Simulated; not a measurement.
Geometry relaxation of Al₃Cu₂ (part 2 of 2)

Al₃Cu₂ (slab, 10 atoms in the cell); DFT PBEsol, scalar-relativistic, plane waves, PAW, no spin polarisation; cutoff 420 eV, 7×7×1 k-mesh, Gaussian smearing of 0.1 eV. The structure derives from an entry of the Crystallography Open Database. The input holds or restrains some coordinates. It belongs to a series of runs on one base structure; here: clean slab, lower half held.

Geometry of the input (Å; fractional positions):
```
4.8278  0.0000  0.0000
-2.4139  4.2378  0.0000
0.0000  0.0000  22.7749
Al 0.7500  0.5000  0.3732
Cu 0.7500  0.0000  0.4070
Cu 0.2500  0.0000  0.4070
Al 0.2500  0.5000  0.4407
Al 0.9093  0.8186  0.5000
Al 0.5907  0.1814  0.5000
Al 0.2500  0.5000  0.5593
Cu 0.2500  0.0000  0.5930
Cu 0.7500  0.0000  0.5930
Al 0.7500  0.5000  0.6268
```

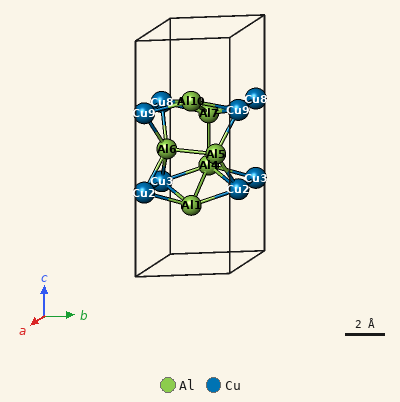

*The geometry at step 3 of the log (ball-and-stick view of the cell of the calculation, with the vacuum cut short, seen slightly off an axis; atoms are numbered from 1 in the order of the input).*

```
WARN: The output density's exchange-correlation potential varies sharply where the density is thin. Do not read a vacuum level from v_tot or v_xc, or from such a field of the output density. On a cell that repeats whose density bears no net charge and no dipole along the vacuum's axis use v_es (v_loc + v_h of the components); under efield.dipole_correction with no amplitude use v_es + v_field, which holds any external_charges[].barrier, or the levels of the report's work_function block, which leave it out; under a non-zero efield.amplitude the vacuum is tilted and has no level; on a cell that repeats and bears such a dipole with no correction it is tilted too, and efield.dipole_correction with no amplitude gives each side of its ramp a level where efield: is served; in a cell that repeats whose density bears a net charge (total_charge, or a fill off its count) it is curved and has none; of a slab under crystal.periodic whose density bears no net charge use v_es, which has a level on each side, short of where the two are joined; of another it falls or rises all the way out and has none; of a slab beside external_charges read slab_vacuum_level instead, which it has where they leave it neutral. The grid or the basis barely resolves most such structure, and the values can differ between equally converged runs; as a rule a tighter scf.convergence.dr2_threshold does not remove it. Where the density itself ripples (under the LDA too) a higher basis.ecutwfc lessens it. The files hold the spikes' plane waves up to the density's cutoff. Files: v_tot_of_output_density and the like, and their columns of v_z.tsv (output.write_potential); v_xc_of_output_density and the like, and their columns of v_comp_z.tsv (output.write_potential_components). Measured: with its Gaussian average of σ = 0.25 Å subtracted twice, the exchange-correlation potential is over 0.1 eV at 1 of the grid points where the equally averaged density (valence and model cores) is under 1e-3 e/Å³, and 0.133 eV at the most among them, at an averaged density of 1.3e-8 e/Å³. The input density's (outcome.potential() and, of a run that writes arrays, v_tot and v_xc) is over 0.1 eV, so measured, at 446 points of its own thin density, 0.204 eV at the most. See output.write_potential in the manual, Limitations
SCF converged after 7 iterations
Free energy (F): -29501.063451 eV
Harris-Foulkes:  -29501.063450 eV  (|F-HF|=1.06e-7)
Internal energy: -29501.040758 eV  (E = F + TS)
E sigma→0 (E₀):  -29501.052104 eV
Entropy (-TS):   -0.022693 eV (-2.269 meV/atom)
Fermi energy:    0.325844 eV
Dipole field:    D = -0.005319 V/Å  (p = -0.013695 e·Å, saw-weighted, corrected)
Work function:   Φ+ = 4.4681 eV   Φ− = 4.3470 eV
Levels:          The Fermi level and band energies are counted from a zero that moves with the ramp; work functions are not
--- Per-component energies (eV) ---
  E_band       = -2796.256955
  E_kinetic    = 1334.485661
  E_local      = -93536.683644  (includes V_loc(G=0)·N_el)
  E_nonlocal   = 1616.095992
  E_hartree    = 45112.484081
  E_xc         = -590.804672
  E_vxc        = -634.223480  (∫ρ·V_xc dr)
  E_paw        = -9223.250365  (= ΣΔE_a)
  E_vpaw       = -1800.864015  (= ΣTr[D̂ρ^β])
  E_aug_tail   = 0.001045  (compensation charges beyond the density's cutoff)
  E_efield     = 0.000036  (sawtooth field / dipole correction)
  E_vefield    = -0.010126  (∫n·V_field dr)
  E_ewald      = 25785.691465
  E_core_change = 0.939643  (= ΣΔE_core)
  E_smearing   = -0.022693  (= −TS)
  E_closure    = 0.000000  (closes the sum)
  Σ components = -29501.063451   (vs F -29501.063451, Δ=0.00e0)
--- Forces (eV/Å), atoms counted from 1 ---
  atom   1  Al     0.00000000     0.00000000     0.58372659
  atom   2  Cu     0.00000000     0.00000000    -0.17014514
  atom   3  Cu     0.00000000     0.00000000    -0.17014514
  atom   4  Al     0.00000000     0.00000000    -0.25630625
  atom   5  Al     0.00000000     0.01410690     0.00384958
  atom   6  Al    -0.00000000    -0.01410690     0.00384958
  atom   7  Al    -0.00000000     0.00000000     0.00731320
  atom   8  Cu    -0.00000000     0.00000000    -0.00411627
  atom   9  Cu     0.00000000     0.00000000    -0.00411627
  atom  10  Al     0.00000000     0.00000000     0.00620859
  max |Σ_I F_I| component: 1.18e-4 eV/Å
--- Band table (eV; the first three rows and the last of 16) ---
  k-point 0: bands = ["-112.6334", "-112.6231", "-112.6079", "-112.5976", "-70.2353", "-70.2189", "-70.1882", "-70.1853", "-70.1747", "-70.1600", "-70.0836", "-70.0717", "-70.0663", "-70.0618", "-70.0564", "-70.0557", "-9.9505", "-8.2550", "-5.7049", "-4.5879", "-4.4446", "-4.4155", "-4.3108", "-4.2142", "-3.8925", "-3.6931", "-3.3609", "-3.3346", "-3.2907", "-3.2697", "-3.0869", "-3.0607", "-3.0350", "-2.9494", "-2.5823", "-2.4998", "-2.4357", "-2.3319", "-2.3188", "-2.0930", "-1.7721", "-1.7380", "-0.9891", "-0.9524", "-0.9175", "-0.7393", "-0.2842", "-0.2366", "0.1566", "1.3329", "2.0241", "2.4541", "2.6032", "2.6100", "3.4181", "3.6558", "4.0102"]
  k-point 1: bands = ["-112.6334", "-112.6231", "-112.6079", "-112.5976", "-70.2353", "-70.2189", "-70.1883", "-70.1853", "-70.1747", "-70.1600", "-70.0836", "-70.0717", "-70.0663", "-70.0618", "-70.0564", "-70.0557", "-9.7818", "-8.0825", "-5.5913", "-4.7663", "-4.5613", "-4.4011", "-4.3803", "-4.2221", "-3.9338", "-3.9090", "-3.6763", "-3.4580", "-3.3155", "-3.2349", "-3.1472", "-3.0760", "-3.0127", "-2.9066", "-2.6528", "-2.6521", "-2.5032", "-2.4383", "-2.3283", "-2.3176", "-2.0997", "-1.6507", "-1.5668", "-1.4571", "-0.5083", "-0.4351", "0.0361", "0.0536", "0.6106", "1.4843", "2.4259", "2.4861", "2.8498", "2.9027", "3.2911", "3.5760", "3.9129"]
  k-point 2: bands = ["-112.6334", "-112.6231", "-112.6079", "-112.5976", "-70.2353", "-70.2189", "-70.1883", "-70.1853", "-70.1747", "-70.1601", "-70.0836", "-70.0717", "-70.0663", "-70.0618", "-70.0564", "-70.0557", "-9.2798", "-7.5729", "-6.0423", "-5.1513", "-4.7356", "-4.5615", "-4.2887", "-4.1920", "-4.1714", "-4.0619", "-3.9567", "-3.5963", "-3.5594", "-3.3255", "-3.2537", "-3.2341", "-3.1079", "-3.0457", "-2.9835", "-2.7001", "-2.6127", "-2.5065", "-2.4422", "-2.3268", "-2.3169", "-2.2313", "-1.2687", "-1.2334", "-1.0393", "-0.4393", "-0.1518", "0.9025", "1.1233", "1.9704", "2.3745", "2.5324", "3.3258", "3.7316", "4.0570", "4.1548", "4.5899"]
  k-point 15: bands = ["-112.6294", "-112.6271", "-112.6039", "-112.6016", "-70.2272", "-70.2240", "-70.1817", "-70.1790", "-70.1476", "-70.1246", "-70.1209", "-70.0974", "-70.0679", "-70.0657", "-70.0624", "-70.0602", "-8.7631", "-7.0791", "-6.5490", "-5.6046", "-5.0979", "-4.8188", "-4.0015", "-3.7920", "-3.7006", "-3.6314", "-3.5598", "-3.4617", "-3.4203", "-3.4009", "-3.3417", "-3.2341", "-3.1879", "-3.1705", "-3.1506", "-3.0162", "-3.0034", "-2.9823", "-2.9315", "-2.8673", "-2.7141", "-2.3478", "-2.2442", "-0.9770", "-0.7637", "-0.5873", "0.2991", "0.6183", "1.0708", "2.1524", "2.3645", "3.3319", "3.5646", "3.7113", "4.6951", "4.8938", "5.0118"]
--- Relaxed structure (4 steps of the walk, 4 accepted, 0 SCFs on fresh bases) ---
  F+E_penalty+E_count = -29501.06345054 eV   max|allowed force component| = 1.411e-2 eV/Å
  atoms:
    - { symbol: Al, position: [0.75, 0.49999999999999994, 0.3732181368999999] }
    - { symbol: Cu, position: [0.75, 0.0, 0.40696412509999996] }
    - { symbol: Cu, position: [0.25, -2.0194839173657902e-28, 0.40696412509999996] }
    - { symbol: Al, position: [0.25, 0.5, 0.4407101133999999] }
    - { symbol: Al, position: [0.9087607701241951, 0.8175215402483903, 0.4985587133324065] }
    - { symbol: Al, position: [0.5912392298758049, 0.18247845975160976, 0.4985587133324065] }
    - { symbol: Al, position: [0.25, 0.5, 0.5622416265407957] }
    - { symbol: Cu, position: [0.25, -2.0194839173657902e-28, 0.5916902112621008] }
    - { symbol: Cu, position: [0.75, 0.0, 0.5916902112621008] }
    - { symbol: Al, position: [0.75, 0.49999999999999994, 0.6156910699389025] }
```

## Trajectory as extended XYZ (Å, eV, eV/Å), 4 frames, from step=1 to step=4
```
10
Lattice="4.8278 0.0000 0.0000 -2.4139 4.2378 0.0000 0.0000 0.0000 22.7749" Properties=species:S:1:pos:R:3:forces:R:3 step=1 energy=-29500.97087
Al    2.4139    2.1189    8.5000    0.0000   0.0000   0.6596
Cu    3.6209    0.0000    9.2686    0.0000   0.0000  -0.0975
Cu    1.2070    0.0000    9.2686    0.0000   0.0000  -0.0975
Al    0.0000    2.1189   10.0371    0.0000   0.0000  -0.3547
Al    2.4139    3.4692   11.3874    0.0000  -0.0252   0.0000
Al    2.4139    0.7686   11.3874    0.0000   0.0252   0.0000
Al    0.0000    2.1189   12.7378    0.0000   0.0000   0.3547
Cu    1.2070    0.0000   13.5063    0.0000   0.0000   0.0974
Cu    3.6209    0.0000   13.5063    0.0000   0.0000   0.0974
Al    2.4139    2.1189   14.2749    0.0000   0.0000  -0.6596
10
Lattice="4.8278 0.0000 0.0000 -2.4139 4.2378 0.0000 0.0000 0.0000 22.7749" Properties=species:S:1:pos:R:3:forces:R:3 step=2 energy=-29501.05064
Al    2.4139    2.1189    8.5000    0.0000   0.0000   0.6072
Cu    3.6209    0.0000    9.2686    0.0000   0.0000  -0.1238
Cu    1.2070    0.0000    9.2686    0.0000   0.0000  -0.1238
Al    0.0000    2.1189   10.0371    0.0000   0.0000  -0.3064
Al    2.4139    3.4618   11.3748    0.0000   0.0274  -0.0716
Al    2.4139    0.7760   11.3748    0.0000  -0.0274  -0.0716
Al    0.0000    2.1189   12.7625    0.0000   0.0000   0.1751
Cu    1.2070    0.0000   13.4816    0.0000   0.0000   0.0609
Cu    3.6209    0.0000   13.4816    0.0000   0.0000   0.0609
Al    2.4139    2.1189   14.0998    0.0000   0.0000  -0.2069
10
Lattice="4.8278 0.0000 0.0000 -2.4139 4.2378 0.0000 0.0000 0.0000 22.7749" Properties=species:S:1:pos:R:3:forces:R:3 step=3 energy=-29501.06312
Al    2.4139    2.1189    8.5000    0.0000   0.0000   0.5946
Cu    3.6209    0.0000    9.2686    0.0000   0.0000  -0.1465
Cu    1.2070    0.0000    9.2686    0.0000   0.0000  -0.1465
Al    0.0000    2.1189   10.0371    0.0000   0.0000  -0.2477
Al    2.4139    3.4695   11.3642    0.0000  -0.0181  -0.0314
Al    2.4139    0.7683   11.3642    0.0000   0.0181  -0.0314
Al    0.0000    2.1189   12.8051    0.0000   0.0000   0.0168
Cu    1.2070    0.0000   13.4841    0.0000   0.0000   0.0011
Cu    3.6209    0.0000   13.4841    0.0000   0.0000   0.0011
Al    2.4139    2.1189   14.0343    0.0000   0.0000  -0.0101
10
Lattice="4.8278 0.0000 0.0000 -2.4139 4.2378 0.0000 0.0000 0.0000 22.7749" Properties=species:S:1:pos:R:3:forces:R:3 step=4 energy=-29501.06345
Al    2.4139    2.1189    8.5000    0.0000   0.0000   0.5837
Cu    3.6209    0.0000    9.2686    0.0000   0.0000  -0.1701
Cu    1.2070    0.0000    9.2686    0.0000   0.0000  -0.1701
Al    0.0000    2.1189   10.0371    0.0000   0.0000  -0.2563
Al    2.4139    3.4645   11.3546    0.0000   0.0141   0.0039
Al    2.4139    0.7733   11.3546    0.0000  -0.0141   0.0039
Al    0.0000    2.1189   12.8050    0.0000   0.0000   0.0073
Cu    1.2070    0.0000   13.4757    0.0000   0.0000  -0.0041
Cu    3.6209    0.0000   13.4757    0.0000   0.0000  -0.0041
Al    2.4139    2.1189   14.0223    0.0000   0.0000   0.0062
```

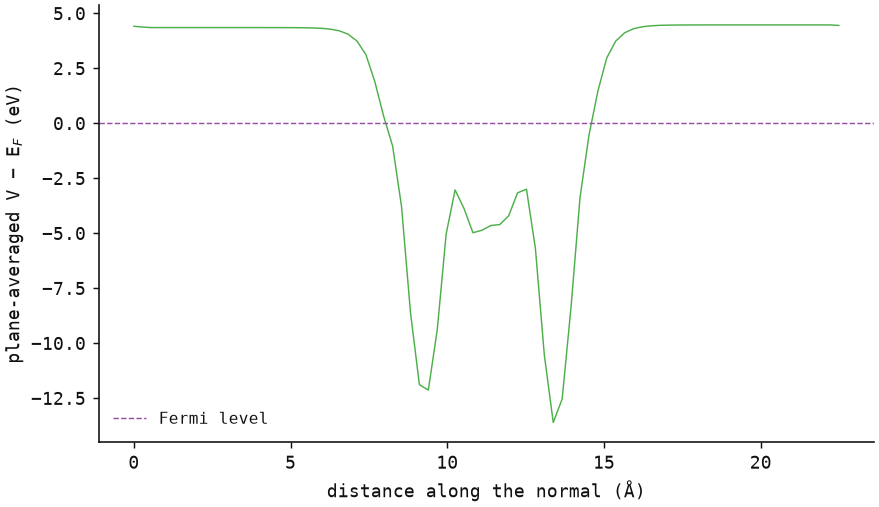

*Plane average of the electrostatic potential energy of an electron across the cell, from the Fermi level.*

The vacuum level lies 4.47 eV above the Fermi level on the upper side and 4.35 eV on the lower.

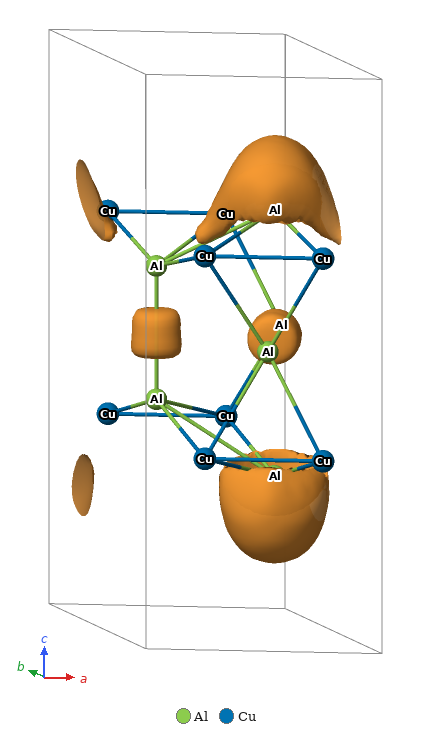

*Isosurface of the electron localisation function at 0.7 (orange), seen slightly off an axis. Only the valence region is drawn (cores and ρ < 0.01 e/Å³ removed). Sticks mark near contacts.*

Along the contacts the grid gives the following. Cu–Cu (2.41 Å): the ELF is about 0.25 at the midpoint; no shared electron pair. Al–Cu (2.50 Å): the ELF peaks at about 0.70 between the atoms. The fields are those of the smooth PAW valence density.

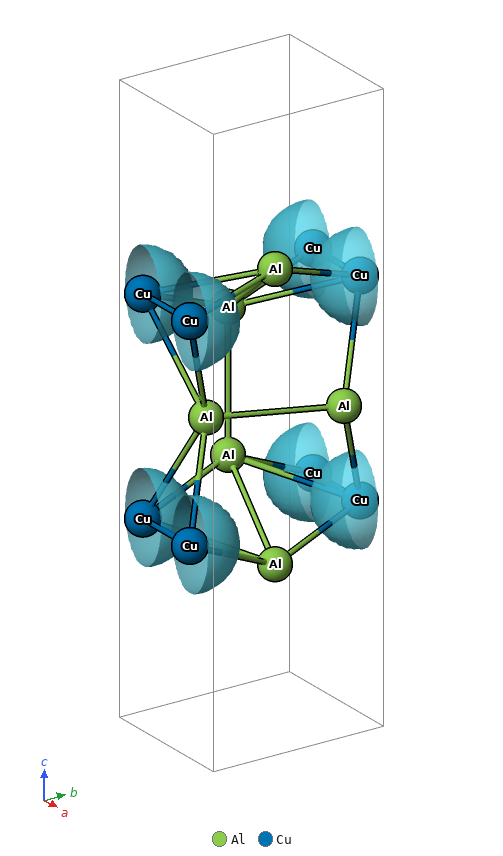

*Isosurface of the valence electron density at 0.6 e/Å³ (cyan), seen slightly off an axis. Sticks mark near contacts.*

At this value the density breaks into separate islands; it holds about 70 % of the electrons treated as valence (semicore included). It is pinched off along the Cu–Cu (2.41 Å), Al–Cu (2.50 Å), Al–Al (2.69 Å) and Al–Cu (2.56 Å) contacts. On the grid the lowest density along these lines, outside the cores, is 0.38 e/Å³ (Cu–Cu, 2.41 Å), 0.28 e/Å³ (Al–Cu, 2.50 Å), 0.25 e/Å³ (Al–Al, 2.69 Å) and 0.26 e/Å³ (Al–Cu, 2.56 Å).

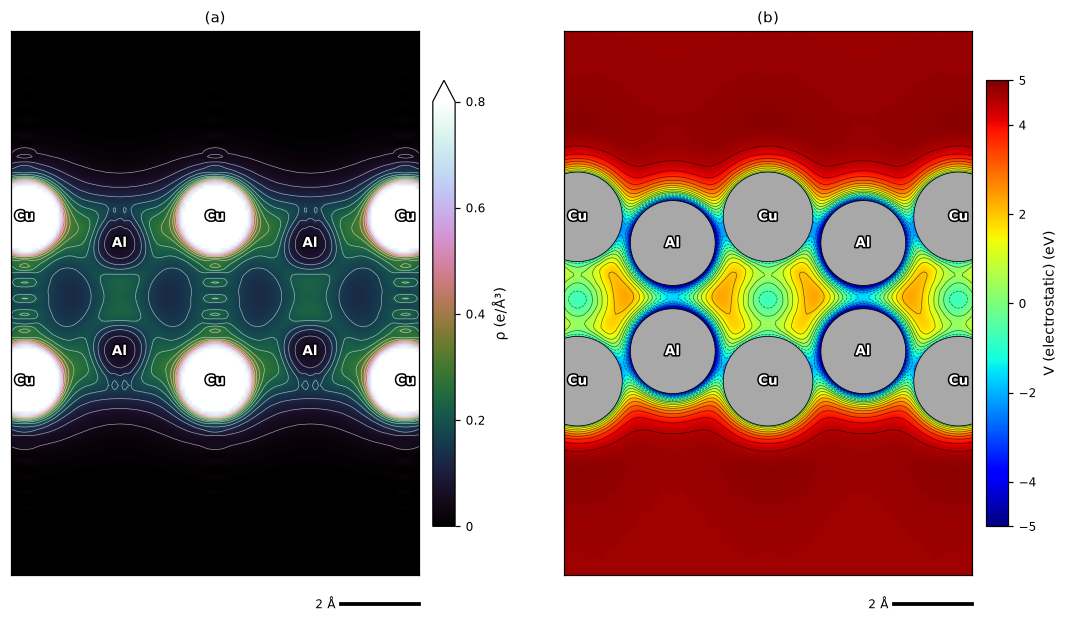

*(a) valence charge density (pseudo); (b) electrostatic potential energy of an electron on the (11̄0) plane of the calculation cell, a cut from vacuum to vacuum. Grey discs, where drawn, cover atomic cores.*

Atoms in the plane: Cu and Al. Al–Cu (2.56 Å): ρ is about 0.28 e/Å³ halfway. Al–Al (2.77 Å): ρ is about 0.23 e/Å³ halfway. The density dies away to nearly zero in the vacuum.

## Key numbers

- outcome: converged under the restraints of the input
- electrons treated: 94
- free energy: −29501.0635 eV
- work function, top face: 4.47 eV
- work function, bottom face: 4.35 eV
- Fermi energy: 0.326 eV
- gap on the k-point mesh: none (metallic)
- final volume: 465.96 Å³
- work function (upper face): 4.47 eV
- largest force (length of the vector) at the end, held atoms and coordinates included: 0.584 eV/Å
- hardware: 4 threads of Arm Neoverse V1, 24 GiB of memory available, shared host
- wall time: 54 s (CPU time 3.5 min)
- peak memory: 1.1 GiB

Warnings of the run: the exchange-correlation potential is rough where the density is thin.
